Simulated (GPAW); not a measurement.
# WC (Qusongite) (P-6m2) in GPAW: further runs, part 2 of 2

GPAW 26.7.0.

### Step 3. Relaxation of cell and atoms, PBEsol+D3

File run.py:

```python
from ase import Atoms
from ase.calculators.mixing import SumCalculator
from ase.filters import FrechetCellFilter
from ase.io import write
from ase.optimize import BFGS
from dftd3.ase import DFTD3
from gpaw import GPAW, PW, setup_paths

setup_paths.insert(0, '.')

atoms = Atoms(['W', 'C'],
              cell=[[2.9065, 0.0, 0.0],
                    [-1.45325, 2.5171028361, 0.0],
                    [0.0, 0.0, 2.8366]],
              scaled_positions=[[0.0, 0.0, 0.0],
                                [0.6666666667, 0.3333333333, 0.5]],
              pbc=True)

calc = GPAW(mode=PW(800),
            xc='PBEsol',
            kpts={'size': (9, 9, 8), 'gamma': True},
            occupations={'name': 'fermi-dirac', 'width': 0.05},
            nbands=19,
            convergence={'density': 1e-05, 'forces': 0.0001},
            maxiter=150,
            txt='gpaw.txt')
atoms.calc = SumCalculator([calc, DFTD3(method='pbesol', damping='d3zero')])
opt = BFGS(FrechetCellFilter(atoms), trajectory='relax.traj', logfile='-')
done = opt.run(fmax=0.02, steps=60)
calc.write('gs.gpw')
write('result.traj', atoms)
print('Converged:', done)
print('Cell:', atoms.cell.cellpar().round(4))
print('Volume:', round(atoms.get_volume(), 4))
print(atoms.get_scaled_positions().round(5))
```

Potentials or basis: PAW data sets generated in the run's folder for this functional, pw.

On the command line:

```console
> gpaw-setup -f PBEsol C W
> OMP_NUM_THREADS=1 python run.py
```

gpaw.txt:

```text
__  _  _
 | _ |_)|_||  |
 |__||  | ||/\| - 26.7.0

Input parameters:
  mode=PW(ecut=800.0),
  convergence={'density': 1e-05, 'forces': 0.0001},
  kpts=MonkhorstPack(size=(9, 9, 8), gamma=True),
  maxiter=150,
  nbands=19,
  occupations=Occupations(name='fermi-dirac', width=0.05),
  xc=XC(name='PBEsol')

Diagonalizing LCAO Hamiltonian
Converting LCAO to pw mode

           C

       W

Atoms  # Å, Bohr magnetons
|   | symbol |        x |        y |        z |    initial magnetic moments |
|---|--------|----------|----------|----------|-----------------------------|
| 0 |      W | 0.000000 | 0.000000 | 0.000000 | ( 0.0000,  0.0000,  0.0000) |
| 1 |      C | 1.453250 | 0.839034 | 1.418300 | ( 0.0000,  0.0000,  0.0000) |

Unit cell  # Å
| periodic |         x |        y |        z |  lengths |     angles |
|----------|-----------|----------|----------|----------|------------|
|      yes |  2.906500 | 0.000000 | 0.000000 | 2.906500 |  90.000000 |
|      yes | -1.453250 | 2.517103 | 0.000000 | 2.906500 |  90.000000 |
|      yes |  0.000000 | 0.000000 | 2.836600 | 2.836600 | 120.000000 |

Number of symmetries: 12
Symmetry operations  # r_c * U_cc + t_c -> r_c
|    | kind |            matrix            |
[... 936 lines left out ...]
|   | symbol |        x |         y |        z |    initial magnetic moments |
|---|--------|----------|-----------|----------|-----------------------------|
| 0 |      W | 0.000000 | -0.000000 | 0.000000 | ( 0.0000,  0.0000,  0.0000) |
| 1 |      C | 1.443194 |  0.833228 | 1.410479 | ( 0.0000,  0.0000,  0.0000) |

Unit cell  # Å
| periodic |         x |        y |         z |  lengths |     angles |
|----------|-----------|----------|-----------|----------|------------|
|      yes |  2.886387 | 0.000000 | -0.000000 | 2.886387 |  90.000000 |
|      yes | -1.443194 | 2.499685 |  0.000000 | 2.886387 |  90.000000 |
|      yes | -0.000000 | 0.000000 |  2.820957 | 2.820957 | 120.000000 |

Number of symmetries: 12
Symmetry operations  # r_c * U_cc + t_c -> r_c
|    | kind |            matrix            |
|----|------|------------------------------|
|  0 |  σ   |  1, 1, 0,  0,-1, 0,  0, 0, 1 |
|  1 |  C2  |  1, 1, 0,  0,-1, 0,  0, 0,-1 |
|  2 |  E   |  1, 0, 0,  0, 1, 0,  0, 0, 1 |
|  3 |  σ   |  1, 0, 0,  0, 1, 0,  0, 0,-1 |
|  4 |  C3  |  0, 1, 0, -1,-1, 0,  0, 0, 1 |
|  5 |  S3  |  0, 1, 0, -1,-1, 0,  0, 0,-1 |
|  6 |  σ   |  0,-1, 0, -1, 0, 0,  0, 0, 1 |
|  7 |  C2  |  0,-1, 0, -1, 0, 0,  0, 0,-1 |
|  8 |  σ   | -1, 0, 0,  1, 1, 0,  0, 0, 1 |
[... 137 lines left out ...]
SCF iterations
|iter     | |      energy | eigst |  dens |force |
|---------|-|-------------|-------|-------|------|
|iter:   1| |  -22.556559 | -4.16 |       |      |
|iter:   2| |  -22.556556 | -7.43c| -3.56 |      |
|iter:   3| |  -22.556538c| -6.68 | -3.60 |      |
|iter:   4| |  -22.556535c| -8.06c| -4.30 |      |
|iter:   5| |  -22.556536c| -8.04c| -4.79 |      |
|iter:   6| |  -22.556536c| -8.60c| -5.11c|      |
|iter:   7| |  -22.556536c|-10.03c| -5.96c|-16.18c|

Converged in 7 steps
Energy contributions relative to reference atoms: (reference = -439665.733139)

Energy contributions:
  Kinetic:          18.990930
  Coulomb:         -20.146155
  Zero:              0.016989
  External:          0.000000
  Xc:              -21.416696
  Entropy:          -0.003206
  Spinorbit:         0.000000
  ----------------------------
  Free energy:     -22.558139
  Extrapolated:    -22.556536
[... 29 lines left out ...]
Stress tensor  # eV/Ang^3
|         x |         y |         z |
|-----------|-----------|-----------|
| -0.027563 |  0.000000 |  0.000000 |
|  0.000000 | -0.027563 |  0.000000 |
| -0.000000 |  0.000000 | -0.019584 |

Forces  # eV/Ang
|        x |        y |       z |
|----------|----------|---------|
| -0.00000 |  0.00000 | 0.00000 |  # W    0
|  0.00000 | -0.00000 | 0.00000 |  # C    1

# Writing to gs.gpw (mode='')
```

Wall time 75 s (1 thread of Arm Neoverse V1, shared host); peak memory 0.23 GiB.

What came out:

```
Free energy                : -23.1429 eV
Relaxed volume             : 10.18 Å³/atom
Relaxed cell               : a = 2.886 Å, b = 2.886 Å, c = 2.821 Å, α = 90.00°, β = 90.00°, γ = 120.00°
Space group after relaxing : P-6m2 (No. 187)
Energy gained by relaxing  : 4.6 meV/atom
Ionic steps                : 5
Pressure after relaxing    : 0.0 GPa
Band gap on the k mesh     : none (metal or under the smearing width)
Dispersion energy per atom : -0.292 eV
```

The path:
```
step  energy change (eV)  largest force (eV/Å)  pressure (GPa)  volume (Å³)
   1              0.0000                0.0000           -7.69        20.75
   2             -0.0074                0.0000           -3.51        20.53
   3             -0.0092                0.0000            0.07        20.35
   4             -0.0092                0.0000            0.02        20.35
   5             -0.0092                0.0000           -0.01        20.35
```

Final structure:
```yaml
crystal:
  lattice:
    - [2.88639, 0.00000, 0.00000]
    - [-1.44319, 2.49968, 0.00000]
    - [0.00000, 0.00000, 2.82096]
  atoms:
    - { symbol: W, position: [0.00000, 0.00000, 0.00000] }
    - { symbol: C, position: [0.66667, 0.33333, 0.50000] }
```

Levels at points of the mesh, in eV from the Fermi level:
```csv
k point,band 5,band 6,band 7,band 8,band 9,band 10,band 11,band 12,band 13,band 14
"(0.00, 0.00, 0.00)",-14.55,-4.43,-3.40,-3.40,0.09,3.31,3.31,5.75,5.75,6.57
"(0.00, 0.00, 0.50)",-10.42,-8.76,-2.05,-2.05,-0.62,-0.62,3.73,4.58,4.58,10.15
```

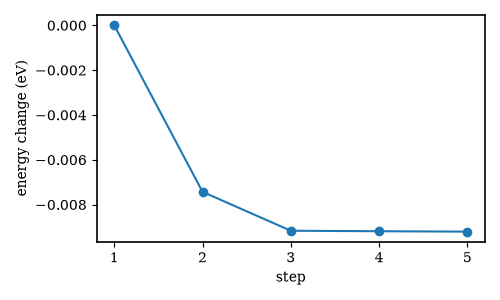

Energy along the run.

Caveat: later steps reuse the first step's grids. Zero-point motion and thermal expansion aren't in these numbers.

### Step 4. Relaxation of cell and atoms, PBEsol+D3(BJ)

Edit run.py of step 3 so:

```diff
@@ -26,3 +26,3 @@
             txt='gpaw.txt')
-atoms.calc = SumCalculator([calc, DFTD3(method='pbesol', damping='d3zero')])
+atoms.calc = SumCalculator([calc, DFTD3(method='pbesol', damping='d3bj')])
 opt = BFGS(FrechetCellFilter(atoms), trajectory='relax.traj', logfile='-')
```

On the command line:

```console
> gpaw-setup -f PBEsol C W
> OMP_NUM_THREADS=1 python run.py
```

Wall time 65 s (1 thread of Arm Neoverse V1, shared host); peak memory 0.23 GiB.

Results (log left out):

* Free energy: -23.4747 eV
* Relaxed volume: 10.10 Å³/atom
* Relaxed cell: a = 2.881 Å, b = 2.881 Å, c = 2.810 Å, α = 90.00°, β = 90.00°, γ = 120.00°
* Space group after relaxing: P-6m2 (No. 187)
* Energy gained by relaxing: 9.3 meV/atom
* Ionic steps: 4
* Pressure after relaxing: 0.0 GPa
* Band gap on the k mesh: none (metal or under the smearing width)
* Dispersion energy per atom: -0.461 eV

Stress tensor (GPa, compression positive):
```
-0.15  0.00  0.00
 0.00 -0.15  0.00
 0.00  0.00  0.28
```

Step by step:
| step | energy change (eV) | largest force (eV/Å) | pressure (GPa) | volume (Å³) |
| --- | --- | --- | --- | --- |
| 1 | 0.0000 | 0.0000 | -10.93 | 20.75 |
| 2 | -0.0152 | 0.0000 | -4.95 | 20.44 |
| 3 | -0.0186 | 0.0000 | 0.13 | 20.19 |
| 4 | -0.0186 | 0.0000 | 0.00 | 20.20 |

Final structure:
```
CELL_PARAMETERS angstrom
2.88081 0.00000 0.00000
-1.44040 2.49485 0.00000
0.00000 0.00000 2.81024
ATOMIC_POSITIONS crystal
W 0.00000 0.00000 0.00000
C 0.66667 0.33333 0.50000
```

Levels at points of the mesh, in eV from the Fermi level:
```csv
k point,band 6,band 7,band 8,band 9,band 10,band 11,band 12,band 13
"(0.00, 0.00, 0.00)",-4.47,-3.44,-3.44,0.11,3.35,3.35,5.80,5.80
"(0.00, 0.00, 0.50)",-8.80,-2.09,-2.09,-0.62,-0.62,3.80,4.59,4.59
```

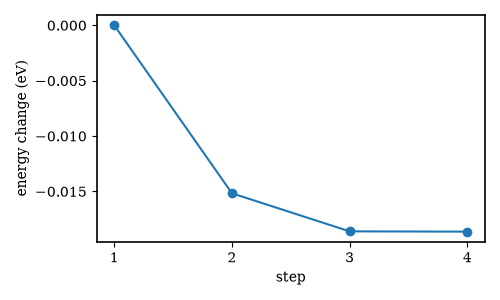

Energy along the run.

Caveat: later steps reuse the first step's grids.

### Step 5. The reference run

An earlier run on the cell as given: functional PBEsol; potentials or basis PAW data sets generated in the run's folder for this functional; cutoff 800 eV; basis pw; k mesh 10 × 10 × 9; occupations fermi-dirac, width 0.05 eV; no spin polarisation.

- Pressure: -4.0 GPa
- Band gap on the k mesh: none (metal or under the smearing width)

### Step 6. The runs side by side

| task | level | cell | k mesh | optimizer | fmax | max steps | convergence | gap on the mesh (eV) | pressure (GPa) | V0 (Å³/atom) |
| --- | --- | --- | --- | --- | --- | --- | --- | --- | --- | --- |
| relaxation of cell and atoms | PBEsol | relaxed | 9 × 9 × 8 | BFGS | 0.02 eV/Å | 60 | density=1e-05 forces=0.0001 | none | 0.0 | 10.28 |
| relaxation of cell and atoms | PBEsol+D3 | relaxed | 9 × 9 × 8 | BFGS | 0.02 eV/Å | 60 | density=1e-05 forces=0.0001 | none | 0.0 | 10.18 |
| relaxation of cell and atoms | PBEsol+D3(BJ) | relaxed | 9 × 9 × 8 | BFGS | 0.02 eV/Å | 60 | density=1e-05 forces=0.0001 | none | 0.0 | 10.10 |
| single point | PBEsol | as given | 10 × 10 × 9 | - | - | - | - | none | -4.0 | - |

Alike in all rows: potentials or basis PAW data sets generated in the run's folder for this functional, pw; no spin polarisation; cutoff (eV) 800; smearing fermi-dirac 0.05 eV.

Caveats: later steps reuse the first step's grids (some runs).

Total energies depend on the potentials used, so only differences within one code and one set of settings carry meaning.
